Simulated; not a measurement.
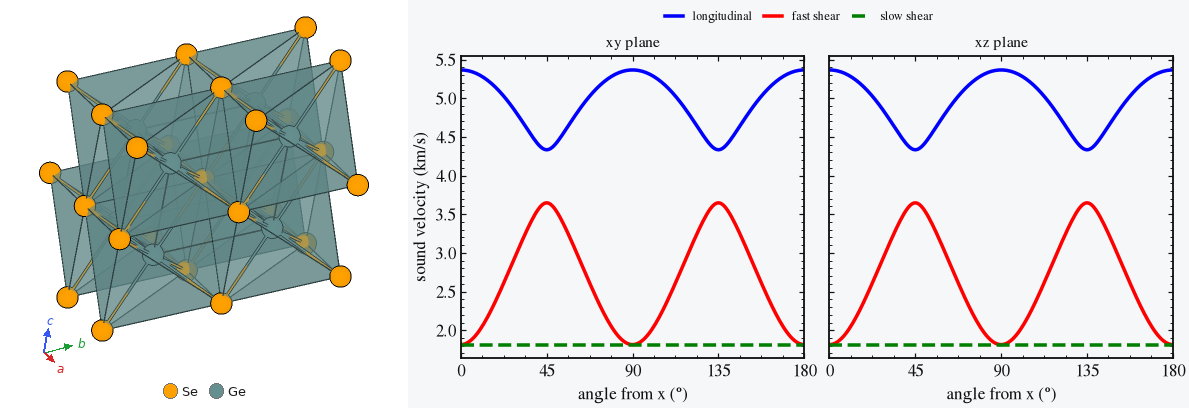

The figure shows the sound velocities against the direction of travel in the xy and xz planes, from the elastic constants and the density for GeSe, space group Fm-3m (No. 225). The cell is drawn beside the plot.

The given structure:
```xyz
2
Lattice="0.0000 2.8085 2.8085 2.8085 0.0000 2.8085 2.8085 2.8085 0.0000" Properties=species:S:1:pos:R:3 pbc="T T T"
Se    2.8085    2.8085    2.8085
Ge    0.0000    0.0000    0.0000
```

Computed with an electronic-structure code: plane-wave DFT, no spin polarisation; elastic constants in Voigt order on the axes of the given cell. Level: PBE.

k mesh 6×6×6; occupations Fermi–Dirac; smearing width 0.05 eV; potentials built-in PAW; wave cutoff 420 eV; density cutoff 1680 eV; program settings xc grid level 2, xc grid task forces.

**How fast does sound travel along the Cartesian axes?**

Along x the longitudinal wave runs at 5.37 km/s and the transverse ones at 1.81 and 1.81 km/s, the same along y and z; along x + y they run at 4.33, 3.65 and 1.81 km/s (density 5.68 g/cm³).

Timing: the PBE elastic-constant run behind this (2 atoms in its input) took 4 s of wall time on 2 threads of Arm Neoverse V2, with a peak memory of 0.35 GiB. The command was `dft run input.yaml --threads 2 --pin off --max-ram 5632MiB --backend cpu --events-out ev --progress --plain --runs-dir out`. The host was shared, and the program was a development build.
